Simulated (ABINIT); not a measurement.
# Pd: positron calculation (part 2 of 2)

Pd (Fm-3m, 1 atom in the cell); Kohn-Sham DFT of a periodic cell, PBE, JTH PAW PBE v2.0, no spin polarisation (ABINIT 10.8.3); cutoff 435.38 eV, 8×8×8 k-mesh, fermi-dirac of 0.136 eV. The structure derives from an entry of the Crystallography Open Database.

Geometry of the input (Å; fractional positions):
```
0.0000  1.9465  1.9465
1.9465  0.0000  1.9465
1.9465  1.9465  0.0000
Pd 0.0000  0.0000  0.0000
```

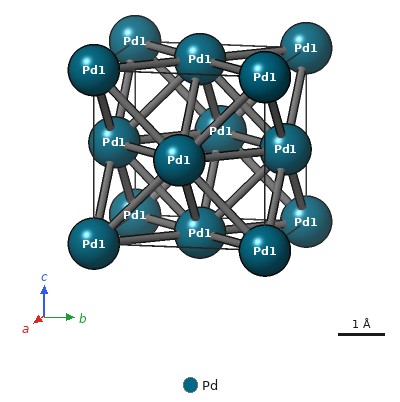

*The structure as given in the input (ball-and-stick view of the cell 4 times as large as that of the calculation, set on its symmetry axes, seen slightly off an axis; atoms are numbered from 1 in the order of the input).*

## The program's output, continued
```
 cartesian forces (hartree/bohr) at end:
    1     -0.00000000000000    -0.00000000000000    -0.00000000000000
 frms,max,avg= 0.0000000E+00 0.0000000E+00   0.000E+00  0.000E+00  0.000E+00 h/b

 cartesian forces (eV/Angstrom) at end:
    1     -0.00000000000000    -0.00000000000000    -0.00000000000000
 frms,max,avg= 0.0000000E+00 0.0000000E+00   0.000E+00  0.000E+00  0.000E+00 e/A
 length scales=  1.000000000000  1.000000000000  1.000000000000 bohr
              =  0.529177210544  0.529177210544  0.529177210544 angstroms
 Fermi (or HOMO) energy (hartree) =   0.43567   Average Vxc (hartree)=  -0.46177
 Eigenvalues (hartree) for nkpt=  29  k points:
 kpt#   1, nband= 13, wtk=  0.00195, kpt=  0.0000  0.0000  0.0000 (reduced coord)
  -2.65903   -1.39153   -1.39153   -1.39153    0.16706    0.32807    0.32807    0.32807
   0.38754    0.38754    1.05959    1.23569    1.23569
      occupation numbers for kpt#   1
   2.00000    2.00000    2.00000    2.00000    2.00000    2.00000    2.00000    2.00000
   1.99987    1.99987    0.00000    0.00000    0.00000
 prteigrs : prtvol=0 or 1, do not print more k-points.

--- !EnergyTerms
iteration_state     : {dtset: 1, }
comment             : Components of total free energy in Hartree
kinetic             :  1.33541094420241E+01
hartree             :  1.44629620328685E+01
xc                  : -4.30348108947284E+00
Ewald energy        : -1.00962017212567E+02
psp_core            :  8.23455459930051E+00
local_psp           : -4.97295361607520E+01
PAW spherical_terms : -9.87148140380650E+00
internal            : -1.28814889792405E+02
'-kT*entropy'       : -3.89480455595752E-03
total_energy        : -1.28818784596961E+02
total_energy_eV     : -3.50533770340574E+03
...

--- !EnergyTermsDC
iteration_state     : {dtset: 1, }
comment             : '"Double-counting" decomposition of free energy'
band_energy         : -1.03358800999288E+01
Ewald energy        : -1.00962017212567E+02
psp_core            :  8.23455459930051E+00
xc_dc               : -1.38059009307955E+01
PAW spherical_terms : -1.19456433242370E+01
internal            : -1.28814886968228E+02
'-kT*entropy'       : -3.89480455595752E-03
total_energy_dc     : -1.28818781772784E+02
total_energy_dc_eV  : -3.50533762655595E+03
...

--- !EnergyTermsWithPAWCore
iteration_state     : {dtset: 1, }
comment             : 'Components of total free energy, including PAW core contributions'
Total energy        : -5.04602634509640E+03
Total energy DC     : -5.04602634227222E+03
Total energy (eV)   : -1.37309371883814E+05
Total energy DC (eV): -1.37309371806964E+05
...

 Cartesian components of stress tensor (hartree/bohr^3)
  sigma(1 1)= -2.00138775E-04  sigma(3 2)=  0.00000000E+00
  sigma(2 2)= -2.00138775E-04  sigma(3 1)=  0.00000000E+00
  sigma(3 3)= -2.00138775E-04  sigma(2 1)=  0.00000000E+00

-Cartesian components of stress tensor (GPa)         [Pressure=  5.8883E+00 GPa]
- sigma(1 1)= -5.88828605E+00  sigma(3 2)=  0.00000000E+00
- sigma(2 2)= -5.88828605E+00  sigma(3 1)=  0.00000000E+00
- sigma(3 3)= -5.88828605E+00  sigma(2 1)=  0.00000000E+00

================================================================================
== DATASET  2 ==================================================================

--- !DatasetInfo
iteration_state: {dtset: 2, }
dimensions: {natom: 1, nkpt: 1, mband: 1, nsppol: 1, nspinor: 1, nspden: 1, mpw: 154, }
cutoff_energies: {ecut:  16.0, pawecutdg:  32.0, }
electrons: {nelect:   1.00000000E+00, charge:   0.00000000E+00, occopt:   2.00000000E+00, tsmear:   1.00000000E-02, }
meta: {optdriver: 0, ionmov: 0, optcell: 0, iscf: 17, paral_kgb: 0, }
...

 mkfilename : getden/=0, take file _DEN from output of DATASET   1.

 Exchange-correlation functional for the present dataset will be:
  GGA: Perdew-Burke-Ernzerhof functional - ixc=11
  J.P.Perdew, K.Burke, M.Ernzerhof, PRL 77, 3865 (1996)

 Real(R)+Recip(G) space primitive vectors, cartesian coordinates (Bohr,Bohr^-1):
 R(1)=  0.0000000  3.6783519  3.6783519  G(1)= -0.1359304  0.1359304  0.1359304
 R(2)=  3.6783519  0.0000000  3.6783519  G(2)=  0.1359304 -0.1359304  0.1359304
 R(3)=  3.6783519  3.6783519  0.0000000  G(3)=  0.1359304  0.1359304 -0.1359304
 Unit cell volume ucvol=  9.9538209E+01 bohr^3
 Angles (23,13,12)=  6.00000000E+01  6.00000000E+01  6.00000000E+01 degrees

 Coarse grid specifications (used for wave-functions):

 getcut: wavevector=  0.0000  0.0000  0.0000  ngfft=  20  20  20
         ecut(hartree)=     16.000   => boxcut(ratio)=   2.13519

 Fine grid specifications (used for densities):

 getcut: wavevector=  0.0000  0.0000  0.0000  ngfft=  30  30  30
         ecut(hartree)=     32.000   => boxcut(ratio)=   2.26723

 getcut : COMMENT -
  Note that boxcut > 2.2 ; recall that boxcut=Gcut(box)/Gcut(sphere) = 2
  is sufficient for exact treatment of convolution.
  Such a large boxcut is a waste : you could raise ecut
  e.g. ecut=   41.122523 Hartrees makes boxcut=2

--- Pseudopotential description ------------------------------------------------
- pspini: atom type   1  psp file is ./Pd.GGA_PBE-JTH.xml
 Pseudopotential format is: paw10
 basis_size (lnmax)=  6 (lmn_size= 18), orbitals=   0   0   1   1   2   2
 Spheres core radius: rc_sph= 2.51164926
 Shapefunction is SIN type: shapef(r)=[sin(pi*r/rshp)/(pi*r/rshp)]**2
 Radius for shape functions =  2.51164926
 Compensation charge density is not taken into account in XC energy/potential

--------------------------------------------------------------------------------

================================================================================

--- !BeginCycle
iteration_state: {dtset: 2, }
solver: {iscf: 17, nstep: 80, nline: 4, wfoptalg: 10, }
tolerances: {toldfe: 1.00E-09, }
...

     iter   Etot(hartree)      deltaE(h)  residm     nres2
 ETOT  1  -128.91368906159    -1.289E+02 2.619E+00 2.341E-01
 ETOT  2  -129.40675029949    -4.931E-01 8.189E-02 6.357E-01
 ETOT  3  -129.41385528715    -7.105E-03 4.434E-02 5.269E-01
 ETOT  4  -129.41452549992    -6.702E-04 1.189E-03 1.424E-01
 ETOT  5  -129.41476841166    -2.429E-04 9.755E-04 1.933E-02
 ETOT  6  -129.41482262390    -5.421E-05 4.979E-04 3.177E-02
 ETOT  7  -129.41482821284    -5.589E-06 4.778E-04 2.189E-03
 ETOT  8  -129.41484111853    -1.291E-05 2.474E-04 4.835E-04
 ETOT  9  -129.41484885768    -7.739E-06 2.078E-04 8.393E-06
 ETOT 10  -129.41485935409    -1.050E-05 8.404E-04 7.340E-06
 ETOT 11  -129.41486538020    -6.026E-06 5.133E-04 3.692E-06
 ETOT 12  -129.41486936446    -3.984E-06 2.514E-04 1.131E-06
 ETOT 13  -129.41487243521    -3.071E-06 2.288E-04 3.309E-07
 ETOT 14  -129.41487345480    -1.020E-06 1.116E-04 4.184E-08
 ETOT 15  -129.41487427917    -8.244E-07 9.770E-05 3.669E-06
 ETOT 16  -129.41487479443    -5.153E-07 4.646E-05 9.233E-07
 ETOT 17  -129.41487536170    -5.673E-07 4.102E-05 3.257E-06
 ETOT 18  -129.41487556651    -2.048E-07 1.997E-05 1.260E-06
 ETOT 19  -129.41487578830    -2.218E-07 1.726E-05 3.029E-06
 ETOT 20  -129.41487595144    -1.631E-07 8.320E-06 1.229E-06
 ETOT 21  -129.41487602520    -7.376E-08 7.387E-06 2.427E-06
 ETOT 22  -129.41487607392    -4.871E-08 3.493E-06 1.445E-06
 ETOT 23  -129.41487607733    -3.419E-09 3.157E-06 2.378E-06
 ETOT 24  -129.41487610916    -3.183E-08 1.444E-06 1.659E-06
 ETOT 25  -129.41487637684    -2.677E-07 1.221E-06 9.673E-07
 ETOT 26  -129.41487640893    -3.209E-08 6.912E-07 6.143E-07
 ETOT 27  -129.41487681250    -4.036E-07 4.828E-07 1.765E-08
 ETOT 28  -129.41487681120     1.291E-09 4.027E-07 1.937E-09
 ETOT 29  -129.41487686231    -5.111E-08 2.030E-07 7.458E-10
 ETOT 30  -129.41487686406    -1.745E-09 1.745E-07 1.405E-09
 ETOT 31  -129.41487686352     5.376E-10 8.635E-08 2.566E-10
 ETOT 32  -129.41487686375    -2.267E-10 7.340E-08 6.320E-10

 At SCF step   32, etot is converged :
  for the second time, diff in etot=  2.267E-10 < toldfe=  1.000E-09

--- !ResultsGS
iteration_state: {dtset: 2, }
comment   : Summary of ground state results
lattice_vectors:
- [  0.0000000,   3.6783519,   3.6783519, ]
- [  3.6783519,   0.0000000,   3.6783519, ]
- [  3.6783519,   3.6783519,   0.0000000, ]
lattice_lengths: [   5.20198,    5.20198,    5.20198, ]
lattice_angles: [ 60.000,  60.000,  60.000, ] # degrees, (23, 13, 12)
lattice_volume:   9.9538209E+01
convergence: {deltae: -2.267E-10, res2:  6.320E-10, residm:  7.340E-08, diffor:  0.000E+00, }
etotal    :  -1.29414877E+02
entropy   :   0.00000000E+00
fermie    :  -5.96393897E-01
cartesian_stress_tensor: null
pressure_GPa: null
xred      :
- [  0.0000E+00,   0.0000E+00,   0.0000E+00, Pd]
cartesian_forces: null
force_length_stats: {min: null, max: null, mean: null, }
...

 Integrated electronic density in atomic spheres:
 ------------------------------------------------
 Atom  Sphere_radius  Integrated_density
    1        2.51165          0.50828171

--------------------------------------------------------------------------------
 Results for electron-positron annihilation:

 # Zero-positron density limit of Arponen and Pajanne fitted by Sterne & Kaiser
   + GGA corrections
   Ref.: P.A. Sterne and J.H. Kaiser, Phys. Rev. B 43, 13892 (1991)
         B. Barbiellini, M.J. Puska, T. Torsti and R.M. Nieminen, Phys. Rev. B 51, 7341 (1995)
 # Enhancement factor of Sterne & Kaiser
   Ref.: P.A. Sterne and J.H. Kaiser, Phys. Rev. B 43, 13892 (1991)

 Positron lifetime                         (ps)   =  1.11582912E+02
 Positron lifetime with IPM for core elec. (ps)   =  1.12401164E+02
 Annihilation rate                         (ns-1) =  8.96194568E+00
 Annihilation rate with IPM for core elec. (ns-1) =  8.89670498E+00

 Annihilation rate core/valence decomposition:
   Core    contribution to ann.rate          (ns-1) =  2.16159746E-01
   Valence contribution to ann.rate          (ns-1) =  8.74578593E+00
   Core    contribution to ann.rate with IPM (ns-1) =  1.38590276E-01
   Valence contribution to ann.rate with IPM (ns-1) =  8.75811471E+00

 Annihilation rate PAW decomposition:
   Plane-wave contribution to ann.rate          (ns-1) =  1.10318138E+01
   Plane-wave valence contribution to ann.rate  (ns-1) =  1.01437467E+01
   On-site core contribution to ann.rate        (ns-1) = -6.71907350E-01
   On-site valence contribution to ann.rate     (ns-1) = -1.39796077E+00
   Plane-wave contribution to ann.rate with IPM (ns-1) =  1.07471516E+01
   Plane-wave core contrb. to ann.rate with IPM (ns-1) =  4.83010893E-01

      (*) IPM=Independent particle Model

================================================================================

 ----iterations are completed or convergence reached----

 Mean square residual over all n,k,spin=   73.399E-09; max=  73.399E-09
 reduced coordinates (array xred) for    1 atoms
       0.000000000000      0.000000000000      0.000000000000
 rms dE/dt=  0.0000E+00; max dE/dt=  0.0000E+00; dE/dt below (all hartree)
    1       0.000000000000      0.000000000000      0.000000000000

 cartesian coordinates (angstrom) at end:
    1      0.00000000000000     0.00000000000000     0.00000000000000
 length scales=  1.000000000000  1.000000000000  1.000000000000 bohr
              =  0.529177210544  0.529177210544  0.529177210544 angstroms
 Fermi (or HOMO) energy (hartree) =  -0.59639   Average Vxc (hartree)=  -0.34603
 Eigenvalues (hartree) for nkpt=   1  k points:
 kpt#   1, nband=  1, wtk=  1.00000, kpt=  0.0000  0.0000  0.0000 (reduced coord)
  -0.59639

--- !EnergyTerms
iteration_state     : {dtset: 2, }
comment             : Components of total free energy in Hartree
kinetic             :  6.01856362478966E-02
local_psp           : -8.50200478639510E-01
PAW spherical_terms : -4.06029283772415E-02
positronic          : -8.30617770768866E-01
electronic          : -1.28818781772784E+02
electron_positron_interaction:  2.34518095184567E-01
total_energy        : -1.29414881448368E+02
total_energy_eV     : -3.52155832506938E+03
...

--- !EnergyTermsDC
iteration_state     : {dtset: 2, }
comment             : '"Double-counting" decomposition of free energy'
band_energy         : -5.96393896818651E-01
PAW spherical_terms :  0.00000000000000E+00
electron_positron_dc: -2.34219289329856E-01
positronic          : -8.30613186148495E-01
electronic          : -1.28818781772784E+02
electron_positron_interaction:  2.34518095184567E-01
total_energy_dc     : -1.29414876863748E+02
total_energy_dc_eV  : -3.52155820031551E+03
...

== END DATASET(S) ==============================================================
================================================================================

 -outvars: echo values of variables after computation  --------
            acell      1.0000000000E+00  1.0000000000E+00  1.0000000000E+00 Bohr
           etotal1    -1.2881878177E+02
           etotal2    -1.2941487686E+02
            fcart1    -0.0000000000E+00 -0.0000000000E+00 -0.0000000000E+00
            fcart2     9.9999999999E+99  9.9999999999E+99  9.9999999999E+99
            rprim      0.0000000000E+00  3.6783519016E+00  3.6783519016E+00
                       3.6783519016E+00  0.0000000000E+00  3.6783519016E+00
                       3.6783519016E+00  3.6783519016E+00  0.0000000000E+00
           strten1    -2.0013877493E-04 -2.0013877493E-04 -2.0013877493E-04
                       0.0000000000E+00  0.0000000000E+00  0.0000000000E+00
           strten2     9.9999999999E+99  9.9999999999E+99  9.9999999999E+99
                       9.9999999999E+99  9.9999999999E+99  9.9999999999E+99
 Calculation completed.
```

## Summary

```json
{"quantity": "outcome", "value": "converged"}
{"quantity": "space group (tolerance 0.01 Å)", "value": "Fm-3m (225)"}
{"quantity": "electrons treated", "value": "18"}
{"quantity": "free energy", "value": "−3505.3376 eV"}
{"quantity": "positron lifetime (one of the program's estimates)", "value": "111.6 ps"}
{"quantity": "Fermi energy", "value": "11.855 eV"}
{"quantity": "gap on the k-point mesh", "value": "none (metallic)"}
{"quantity": "pressure", "value": "5.89 GPa"}
{"quantity": "largest force (length of the vector)", "value": "under 0.001 eV/Å"}
```

## Remarks

Points of doubt noted for this run: cutoff too low for stress; PAW basis incomplete for positron. The cell is under a pressure of 5.9 GPa at this level, so it is not at its volume of zero pressure.

Hardware: one thread of Arm Neoverse V2. The host was shared with other jobs.
